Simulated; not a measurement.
**Run report: TiSb2, geometry relaxation**

- system: TiSb2 (I4/mcm, 6 atoms in the cell)
- method: DFT PBEsol, scalar-relativistic, plane waves, PAW, no spin polarisation

The structure derives from an entry of the Crystallography Open Database. It belongs to a series of runs on one base structure; here: the database's cell, atoms relaxed. Figures and captions count atoms from 1; the log counts them from 0 in places.

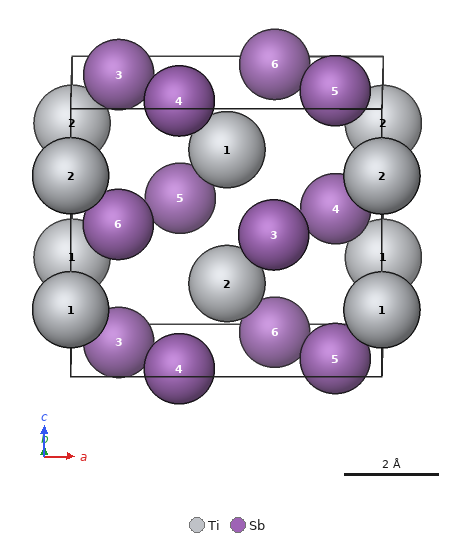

**Figure 1.** The starting structure (spheres-only view of the cell 2 times as large as that of the calculation, set on its symmetry axes, seen at an oblique angle; atoms are numbered from 1 in the order of the input). An atom can appear more than once, as a periodic image.

### Summary

| quantity | value |
| --- | --- |
| outcome | converged |
| space group (tolerance 0.01 Å) | I4/mcm (140) |
| electrons treated | 84 |
| free energy | −30582.9408 eV |
| Fermi energy | 13.595 eV |
| gap on the k-point mesh | none (metallic) |
| pressure | −1.93 GPa |
| final volume | 128.51 Å³ |
| largest force (length of the vector) at the end | 0.003 eV/Å |
| final cell | a = 5.528 Å, b = 5.528 Å, c = 5.528 Å, α = 106.01°, β = 106.01°, γ = 116.63° |
| hardware | 1 thread of Arm Neoverse V2, 24 GiB of memory available, shared host |
| wall time | 59 s |
| peak memory | 0.58 GiB |

The program warns: the SCF threshold is looser than advised for the printed stress.

### Input
```yaml
crystal:
  lattice:
    - [-3.3264, 3.3264, 2.90355]
    - [3.3264, -3.3264, 2.90355]
    - [3.3264, 3.3264, -2.90355]
  atoms:
    - { symbol: Ti, position: [0.25, 0.25, 0.0] }
    - { symbol: Ti, position: [0.75, 0.75, 0.0] }
    - { symbol: Sb, position: [0.65159, 0.15159, 0.80318] }
    - { symbol: Sb, position: [0.15159, 0.34841, 0.5] }
    - { symbol: Sb, position: [0.34841, 0.84841, 0.19682] }
    - { symbol: Sb, position: [0.84841, 0.65159, 0.5] }
basis:
  ecutwfc: 420
kpoints:
  mp_grid: { grid: [8, 8, 8] }
hamiltonian:
  xc: pbesol
scf:
  occupations: { method: gaussian, width: 0.1 }
output:
  forces: true
  stress: true
  eigenvalues: true
  write_density: true
  write_potential: true
  elf: true
  volumetric_format: npy
relax:
  adjacent_minimum: "off"
  f_tol: 0.01
  max_steps: 40
```

Run as:
```bash
dft run input.yaml --threads 1 --pin off --max-ram 2560MiB --backend cpu --events-out ev --progress --plain --runs-dir out
```

### Log
```
Warning: output.stress: scf.convergence.dr2_threshold = 1e-7 eV (the SCF's general default) is looser than the 6e-10 eV advised for a printed stress (1e-10 eV for each atom of the cell: 6). What an SCF threshold leaves in a stress goes as its square root, and in the free energy as the threshold itself, and one threshold admits the most on a small cell: of the crystals measured, under no hybrid functional and no lock of the moments, on runs that ended without the residual-converged pass, on stresses that held no estimate of that error, the worst erred by over 100 MPa in a component at 1e-7 eV an atom and by under 5 at 1e-10. Every solve of this run answers to scf.convergence.dr2_threshold, and the tensor of one is reported: a single SCF on the reported geometry and on this run's grids (its basis.xc_grid and basis.ecutrho_ratio typed), with scf.convergence.dr2_threshold at 6e-10 eV or tighter, prints it and tightens no other solve. Else set scf.convergence.dr2_threshold to 6e-10 eV or tighter. The threshold is an SCF's pass mark: one that does not reach it within its budget of iterations ends unconverged, or closes short of it on a stop that the run arms, and scf.convergence.dr2_threshold's page says what that costs each kind of run
Engine: dft, aarch64-unknown-linux-gnu
Pseudopotentials: kind: paw
Pseudopotential: Ti, paw, valence charge 12, recommended cutoff 420 eV (normal), Ti.paw
Pseudopotential: Sb, paw, valence charge 15, recommended cutoff 420 eV (normal), Sb.paw
Functional definition: PBEsol
  exchange = pbesol_x
  correlation = pbesol_c
Crystal: 6 atoms, lattice volume = 128.510 Å³
Basis set: ecut = 420 eV, 2513 PW (Γ), exchange–correlation on 80×80×80 points (8 copies of the dense FFT grid, shifted against one another)
Bands: 51, of which v1, the nominal top of the filled ones, is band 42 counted from 1 (41 counted from 0)
Symmetry: 16 space group operations
Space group: I4/mcm (ITA 140), of the structure as read, at distance tolerance 5.0e-5 Å
k-points: 59 of 512
Non-local potential: Ti, projectors of the file, l = 0: 3, l = 1: 2, l = 2: 3, l = 3: 1
Non-local potential: Sb, projectors of the file, l = 0: 2, l = 1: 2, l = 2: 2, l = 3: 2
PAW form: soft (Blöchl's): semilocal exchange-correlation on the pseudo side does not see the compensation charge
PAW frozen core: Ti, regenerated for the run's functional, and the local potential with it (the file was generated under x = pbe(κ = 0.804, μ = 0.2195149727645171), c = pbe(β = 0.06672455060314922))
PAW frozen core: Sb, regenerated for the run's functional, and the local potential with it (the file was generated under x = pbe(κ = 0.804, μ = 0.2195149727645171), c = pbe(β = 0.06672455060314922))
PAW one-centre angular grid: Ti, 590 points (default); XC on 64 Gauss nodes
PAW one-centre angular grid: Sb, 590 points (default); XC on 64 Gauss nodes
Initial density: superposition of atomic densities (neutral atoms: chi_scale 0, normalization atom), corrected by the library's trained network
Initial wavefunctions: pseudopotential atomic-orbital guess
Functional: x = pbesol(κ = 0.804, μ = 0.12345679012345678), c = pbesol(β = 0.046)
SCF iter   1: F=—  HF=-30582.940303 eV  |F-HF|=—  |Δ(HF+E_count)|=         —  Δρ=5.05e-3  dr2=1.75e-2  ethr=1.77e-3  ⟨swp⟩=7.4  Hψ=13430  notcnv=0
preconditioner: auto → Kerker (q_TF=auto, 2.542 Å⁻¹)  [metal: Δε(μ)=0.053 eV  Ē_g=6.379 eV  σ=0.100 eV  W_gap=0.28  n_scr=34 (ndim 8)  ℏωp=17.3 eV  f_vac=0.000  D(μ)=1.42/eV (n_scr^D=4)]
SCF iter   2: F=—  HF=-30582.936870 eV  |F-HF|=—  |Δ(HF+E_count)|=   3.43e-3  Δρ=2.52e-3  dr2=4.24e-3  ethr=2.08e-5  ⟨swp⟩=3.0  Hψ=5947  notcnv=0  defer=5
SCF iter   3: F=—  HF=-30582.936597 eV  |F-HF|=—  |Δ(HF+E_count)|=   2.73e-4  Δρ=4.74e-4  dr2=2.16e-4  ethr=5.05e-6  ⟨swp⟩=2.0  Hψ=5137  notcnv=0  defer=5
SCF iter   4: F=—  HF=-30582.936589 eV  |F-HF|=—  |Δ(HF+E_count)|=   8.21e-6  Δρ=7.29e-5  dr2=8.73e-6  ethr=2.58e-7  ⟨swp⟩=2.0  Hψ=3572  notcnv=0  defer=5
iter 5 did not close the SCF: its close was put off for the readings that it lacked (scf_convergence_deferred on its scf_iter line)
SCF iter   5: F=-30582.936586 eV  HF=-30582.936587 eV  |F-HF|=3.67e-7  |Δ(HF+E_count)|=   1.91e-6  Δρ=2.21e-5  dr2=7.03e-7  ethr=1.04e-8  ⟨swp⟩=2.0  Hψ=5270  notcnv=0  defer=5
SCF iter   6: F=-30582.936586 eV  HF=-30582.936587 eV  |F-HF|=7.90e-8  |Δ(HF+E_count)|=   1.53e-7  Δρ=6.70e-6  dr2=1.11e-7  ethr=8.37e-10  ⟨swp⟩=11.8  Hψ=22477  notcnv=0
SCF 1 converged in 6 iterations: F = -30582.936586 eV  dr2 = 1.11e-7
  greatest PAW one-centre occupation: 0.999 electrons in one spin orbital (limit 2), on the Ti atom at site 1 (counted from 0), in its partial waves of l = 0
relax step   1: F+E_penalty+E_count = -30582.93658649 eV  Δ(F+E_penalty+E_count) = +0.000e0 eV  max|allowed force component| = 1.183e-1 eV/Å  Δτ_max = 0.0000 Å  (6 SCF iters, dr2 threshold 2.50e-6 eV, accepted)
Initial density: handed on by an earlier stage of this run
Initial wavefunctions: those handed on with the density
iter 1 solved again at ethr=8.69e-6 eV; its pass at ethr=3.10e-3 eV (dr2=7.30e-3 eV) is discarded
SCF iter   1: F=—  HF=-30582.927165 eV  |F-HF|=—  |Δ(HF+E_count)|=         —  Δρ=2.07e-3  dr2=6.95e-3  ethr=8.69e-6  ⟨swp⟩=2.0  Hψ=9083  notcnv=0  defer=151
preconditioner: auto → Kerker (q_TF=auto, 2.542 Å⁻¹)  [metal: Δε(μ)=0.022 eV  Ē_g=6.338 eV  σ=0.100 eV  W_gap=0.12  n_scr=34 (ndim 8)  ℏωp=17.3 eV  f_vac=0.000  D(μ)=1.57/eV (n_scr^D=12)]
SCF iter   2: F=—  HF=-30582.926524 eV  |F-HF|=—  |Δ(HF+E_count)|=   6.41e-4  Δρ=1.12e-3  dr2=2.00e-3  ethr=8.28e-6  ⟨swp⟩=1.9  Hψ=2986  notcnv=0  defer=151
SCF iter   3: F=—  HF=-30582.926239 eV  |F-HF|=—  |Δ(HF+E_count)|=   2.86e-4  Δρ=1.47e-4  dr2=3.15e-5  ethr=2.38e-6  ⟨swp⟩=2.0  Hψ=3290  notcnv=0  defer=151
SCF iter   4: F=—  HF=-30582.926239 eV  |F-HF|=—  |Δ(HF+E_count)|=   7.96e-7  Δρ=3.81e-5  dr2=1.88e-6  ethr=3.75e-8  ⟨swp⟩=3.0  Hψ=5219  notcnv=0  defer=151
iter 5 did not close the SCF: its close was put off for the readings that it lacked (scf_convergence_deferred on its scf_iter line)
SCF iter   5: F=-30582.926239 eV  HF=-30582.926239 eV  |F-HF|=1.38e-7  |Δ(HF+E_count)|=   1.22e-7  Δρ=1.02e-5  dr2=2.11e-7  ethr=2.24e-9  ⟨swp⟩=2.5  Hψ=4405  notcnv=0  defer=151
SCF iter   6: F=-30582.926239 eV  HF=-30582.926239 eV  |F-HF|=1.09e-8  |Δ(HF+E_count)|=   4.64e-8  Δρ=2.97e-6  dr2=1.67e-8  ethr=2.52e-10  ⟨swp⟩=13.3  Hψ=20947  notcnv=0
SCF 2 converged in 6 iterations: F = -30582.926239 eV  dr2 = 1.67e-8
relax step   2: F+E_penalty+E_count = -30582.92623916 eV  Δ(F+E_penalty+E_count) = +1.035e-2 eV  max|allowed force component| = 2.051e-1 eV/Å  Δτ_max = 0.0370 Å  (6 SCF iters, dr2 threshold 8.75e-7 eV, rejected (line search))
SCF iter   1: F=—  HF=-30582.941152 eV  |F-HF|=—  |Δ(HF+E_count)|=         —  Δρ=1.36e-3  dr2=2.92e-3  ethr=3.68e-5  ⟨swp⟩=2.6  Hψ=5723  notcnv=0  defer=145
preconditioner: auto → Kerker (q_TF=auto, 2.542 Å⁻¹)  [metal: Δε(μ)=0.023 eV  Ē_g=6.367 eV  σ=0.100 eV  W_gap=0.13  n_scr=34 (ndim 8)  ℏωp=17.3 eV  f_vac=0.000  D(μ)=1.48/eV (n_scr^D=12)]
SCF iter   2: F=—  HF=-30582.940882 eV  |F-HF|=—  |Δ(HF+E_count)|=   2.70e-4  Δρ=7.48e-4  dr2=8.89e-4  ethr=3.48e-6  ⟨swp⟩=1.0  Hψ=3481  notcnv=0  defer=145
SCF iter   3: F=—  HF=-30582.940751 eV  |F-HF|=—  |Δ(HF+E_count)|=   1.31e-4  Δρ=9.20e-5  dr2=1.16e-5  ethr=1.06e-6  ⟨swp⟩=2.0  Hψ=3329  notcnv=0  defer=145
SCF iter   4: F=—  HF=-30582.940752 eV  |F-HF|=—  |Δ(HF+E_count)|=   5.27e-7  Δρ=2.28e-5  dr2=5.73e-7  ethr=1.39e-8  ⟨swp⟩=3.1  Hψ=5021  notcnv=0  defer=145
iter 5 did not close the SCF: its close was put off for the readings that it lacked (scf_convergence_deferred on its scf_iter line)
SCF iter   5: F=-30582.940752 eV  HF=-30582.940752 eV  |F-HF|=4.04e-8  |Δ(HF+E_count)|=   4.57e-8  Δρ=6.88e-6  dr2=8.03e-8  ethr=6.82e-10  ⟨swp⟩=2.0  Hψ=4865  notcnv=0  defer=145
SCF iter   6: F=-30582.940752 eV  HF=-30582.940752 eV  |F-HF|=4.05e-9  |Δ(HF+E_count)|=   1.60e-8  Δρ=2.00e-6  dr2=7.31e-9  ethr=9.56e-11  ⟨swp⟩=12.5  Hψ=19150  notcnv=0
SCF 3 converged in 6 iterations: F = -30582.940752 eV  dr2 = 7.31e-9
relax step   3: F+E_penalty+E_count = -30582.94075171 eV  Δ(F+E_penalty+E_count) = -4.165e-3 eV  max|allowed force component| = 2.393e-3 eV/Å  Δτ_max = 0.0123 Å  (6 SCF iters, accepted)
```

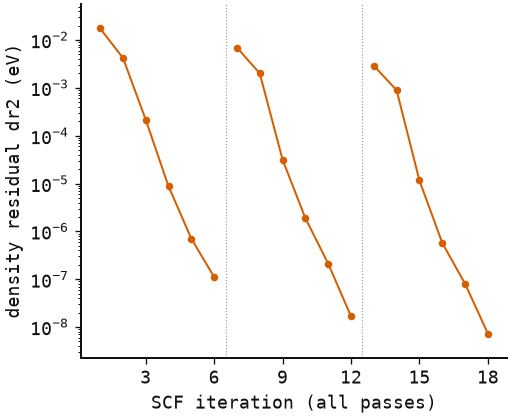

**Figure 2.** Convergence of the self-consistent field: density residual dr2 against the SCF iteration. The dotted lines part the SCF passes of the relaxation: geometry steps, rejected trials and re-solves on a re-selected basis. The passes take 6, 6 and 6 iterations.

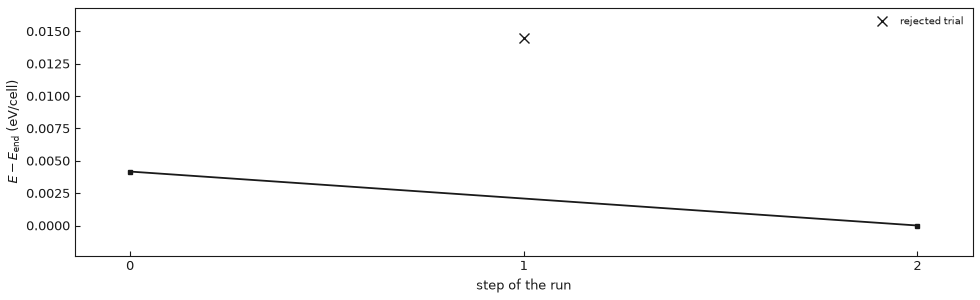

**Figure 3.** Progress of the relaxation, step by step (the first geometry is step 0 here and step 1 in the log). The largest moves, 0.012 Å, are those of Sb3, Sb4, Sb5 and Sb6. Ti stays in place. The cell stays as it was. Among the contacts that change: Sb3–Sb5 2.852 → 2.877 Å. The space group stays I4/mcm (No. 140). Over 2 geometry steps the energy falls by 4.2 meV per cell of the calculation. Largest force component: 0.12 eV/Å at the start, 0.0024 eV/Å at the end. The line search rejected the trial step at point 1 (counted from 0) and went back. (Atoms are counted from 1 in the order of the input.)

```
SCF converged after 6 iterations
Free energy (F): -30582.940752 eV
Harris-Foulkes:  -30582.940752 eV  (|F-HF|=4.05e-9)
Internal energy: -30582.933401 eV  (E = F + TS)
E sigma→0 (E₀):  -30582.937076 eV
Entropy (-TS):   -0.007351 eV (-1.225 meV/atom)
Fermi energy:    13.594890 eV
--- Per-component energies (eV) ---
  E_band       = -769.891839
  E_kinetic    = 1382.318266
  E_local      = -7022.946003  (includes V_loc(G=0)·N_el)
  E_nonlocal   = 1481.129060
  E_hartree    = 3176.325471
  E_xc         = -747.709546
  E_vxc        = -635.543335  (∫ρ·V_xc dr)
  E_paw        = -20049.604792  (= ΣΔE_a)
  E_vpaw       = -2327.501787  (= ΣTr[D̂ρ^β])
  E_aug_tail   = 0.000223  (compensation charges beyond the density's cutoff)
  E_ewald      = -8804.052276
  E_core_change = 1.606197  (= ΣΔE_core)
  E_smearing   = -0.007351  (= −TS)
  E_closure    = 0.000000  (closes the sum)
  Σ components = -30582.940752   (vs F -30582.940752, Δ=0.00e0)
--- Forces (eV/Å), atoms counted from 1 ---
  atom   1  Ti    -0.00000000    -0.00000000     0.00000000
  atom   2  Ti    -0.00000000    -0.00000000    -0.00000000
  atom   3  Sb     0.00239292     0.00239292     0.00000000
  atom   4  Sb    -0.00239292     0.00239292     0.00000000
  atom   5  Sb    -0.00239292    -0.00239292     0.00000000
  atom   6  Sb     0.00239292    -0.00239292    -0.00000000
  max |Σ_I F_I| component: 4.08e-17 eV/Å
--- Stress (GPa, compression-positive) ---
       -1.597863      -0.000000       0.000000
       -0.000000      -1.597863       0.000000
        0.000000       0.000000      -2.607434
  P = ⅓ Tr σ = -1.9344 GPa (-19.344 kbar)
--- Band table (eV; the first three rows and the last of 59) ---
  k-point 0: bands = ["-43.1752", "-43.1323", "-19.6870", "-19.6054", "-19.6054", "-19.5609", "-19.5609", "-19.3129", "-15.4486", "-15.4423", "-15.3973", "-15.3540", "-15.3540", "-15.3526", "-15.3526", "-15.3516", "-15.3339", "-15.3077", "-15.3013", "-15.3013", "-15.2991", "-15.2968", "-15.2968", "-15.2939", "-15.2887", "-15.2693", "-15.2507", "-15.2507", "0.8231", "4.8220", "5.7534", "5.7534", "8.8210", "9.5262", "9.5262", "9.9676", "10.0884", "10.5881", "10.5881", "11.0735", "11.9846", "12.7359", "13.9624", "14.3929", "15.0405", "15.0405", "15.3373", "15.3373", "15.5212", "16.0455", "17.2591"]
  k-point 1: bands = ["-43.1752", "-43.1323", "-19.6872", "-19.6059", "-19.6051", "-19.5613", "-19.5607", "-19.3130", "-15.4495", "-15.4432", "-15.4001", "-15.3605", "-15.3532", "-15.3530", "-15.3527", "-15.3415", "-15.3320", "-15.3089", "-15.3023", "-15.3007", "-15.3005", "-15.2957", "-15.2950", "-15.2933", "-15.2880", "-15.2721", "-15.2510", "-15.2493", "0.9247", "4.7075", "5.4644", "5.7681", "8.9798", "9.2022", "9.5704", "9.6788", "10.3946", "10.8790", "11.0553", "11.1205", "11.8754", "12.6350", "14.1985", "14.5434", "14.8969", "15.1673", "15.2432", "15.3421", "15.5911", "16.0220", "16.9689"]
  k-point 2: bands = ["-43.1751", "-43.1323", "-19.6879", "-19.6072", "-19.6046", "-19.5622", "-19.5603", "-19.3134", "-15.4522", "-15.4441", "-15.4065", "-15.3650", "-15.3539", "-15.3514", "-15.3511", "-15.3324", "-15.3271", "-15.3123", "-15.3049", "-15.3016", "-15.2987", "-15.2942", "-15.2922", "-15.2891", "-15.2866", "-15.2781", "-15.2516", "-15.2472", "1.2200", "4.3489", "4.8674", "5.8041", "9.0662", "9.2418", "9.6921", "9.8102", "10.0238", "11.0161", "11.6080", "11.8204", "11.8962", "12.4193", "14.2780", "14.6289", "15.0191", "15.3038", "15.4213", "15.4315", "15.7707", "16.1351", "16.5737"]
  k-point 58: bands = ["-43.1750", "-43.1323", "-19.6904", "-19.6076", "-19.6076", "-19.5625", "-19.5625", "-19.3151", "-15.4587", "-15.4528", "-15.4218", "-15.3967", "-15.3425", "-15.3425", "-15.3293", "-15.3293", "-15.3136", "-15.3136", "-15.3122", "-15.3010", "-15.2962", "-15.2962", "-15.2807", "-15.2799", "-15.2790", "-15.2741", "-15.2550", "-15.2550", "3.1645", "3.8855", "3.8855", "3.9928", "7.4479", "7.7948", "10.3457", "10.3457", "11.0752", "11.5680", "12.8772", "13.0843", "13.1300", "14.1588", "14.1588", "14.2355", "14.3798", "15.5228", "15.5228", "15.8537", "15.8537", "16.1985", "17.0584"]
--- Relaxed structure (3 steps of the walk, 2 accepted, 0 SCFs on fresh bases) ---
  F+E_penalty+E_count = -30582.94075171 eV   max|allowed force component| = 2.393e-3 eV/Å
  atoms:
    - { symbol: Ti, position: [0.25000000000000006, 0.25000000000000006, -4.345848053894114e-20] }
    - { symbol: Ti, position: [0.7500000000000001, 0.7500000000000001, -4.3458480538941256e-20] }
    - { symbol: Sb, position: [0.652901721126261, 0.15290172112626088, 0.8058034422525219] }
    - { symbol: Sb, position: [0.15290172112626088, 0.3470982788737391, 0.5] }
    - { symbol: Sb, position: [0.34709827887373923, 0.8470982788737392, 0.19419655774747824] }
    - { symbol: Sb, position: [0.8470982788737391, 0.652901721126261, 0.5] }
```

### Trajectory as extended XYZ (Å, eV, eV/Å), 3 frames, from step=1 to step=3
```
6
Lattice="-3.3264 3.3264 2.9036 3.3264 -3.3264 2.9036 3.3264 3.3264 -2.9036" Properties=species:S:1:pos:R:3:forces:R:3 step=1 energy=-30582.93659
Ti    0.0000    0.0000    1.4518    0.0000   0.0000   0.0000
Ti    0.0000    0.0000    4.3553    0.0000   0.0000   0.0000
Sb    1.0085    4.3349    0.0000    0.1183   0.1183   0.0000
Sb    2.3179    1.0085    0.0000   -0.1183   0.1183   0.0000
Sb    2.3179   -1.0085    2.9036   -0.1183  -0.1183   0.0000
Sb    1.0085    2.3179    2.9036    0.1183  -0.1183   0.0000
6
Lattice="-3.3264 3.3264 2.9036 3.3264 -3.3264 2.9036 3.3264 3.3264 -2.9036" Properties=species:S:1:pos:R:3:forces:R:3 step=2 energy=-30582.92624 accepted=F
Ti    0.0000    0.0000    1.4518    0.0000   0.0000   0.0000
Ti    0.0000    0.0000    4.3553    0.0000   0.0000   0.0000
Sb    1.0347    4.3611    0.0000   -0.2051  -0.2051   0.0000
Sb    2.2917    1.0347    0.0000    0.2051  -0.2051   0.0000
Sb    2.2917   -1.0347    2.9036    0.2051   0.2051   0.0000
Sb    1.0347    2.2917    2.9036   -0.2051   0.2051   0.0000
6
Lattice="-3.3264 3.3264 2.9036 3.3264 -3.3264 2.9036 3.3264 3.3264 -2.9036" Properties=species:S:1:pos:R:3:forces:R:3 step=3 energy=-30582.94075
Ti    0.0000    0.0000    1.4518    0.0000   0.0000   0.0000
Ti    0.0000    0.0000    4.3553    0.0000   0.0000   0.0000
Sb    1.0172    4.3436    0.0000    0.0024   0.0024   0.0000
Sb    2.3092    1.0172    0.0000   -0.0024   0.0024   0.0000
Sb    2.3092   -1.0172    2.9036   -0.0024  -0.0024   0.0000
Sb    1.0172    2.3092    2.9036    0.0024  -0.0024   0.0000
```

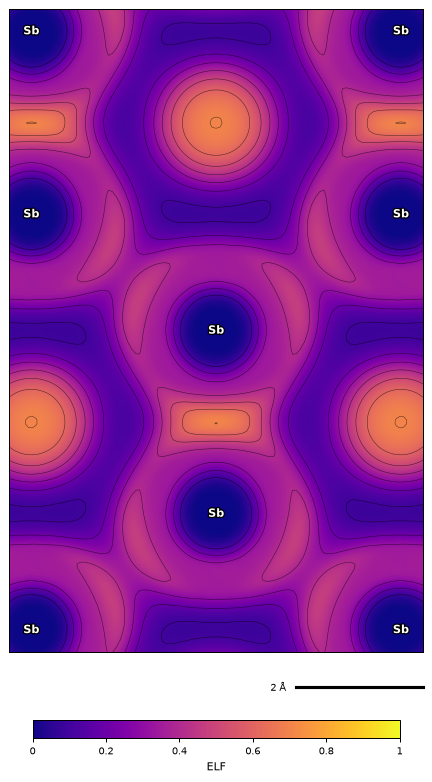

**Figure 4.** ELF on the (11̄0) plane of the conventional cell. Sb–Sb (2.88 Å): the ELF peaks at about 0.70 between the atoms. In a PAW calculation such maps are meaningful between the atoms, not at the nuclei.

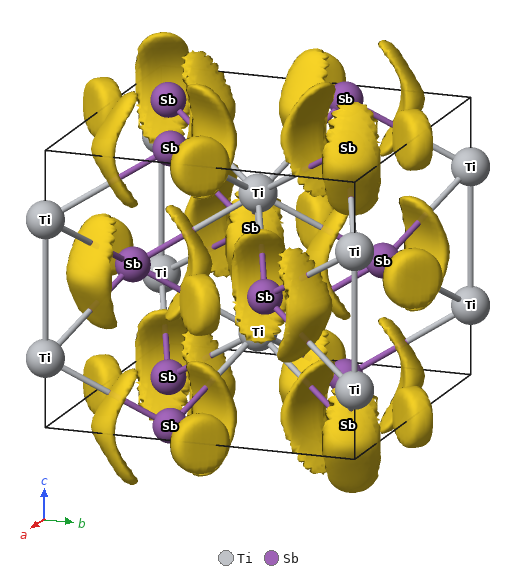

**Figure 5.** Isosurface of the ELF at 0.55 (yellow), seen slightly off an axis. Only the valence region is drawn (cores and ρ < 0.01 e/Å³ removed). Sticks mark near contacts. The outline is the cell set on symmetry axes. Profiles from the grid: Sb–Sb (2.88 Å): the ELF peaks at about 0.70 between the atoms. Ti–Ti (2.90 Å): the ELF is about 0.35 at the midpoint; no localised pair between them.
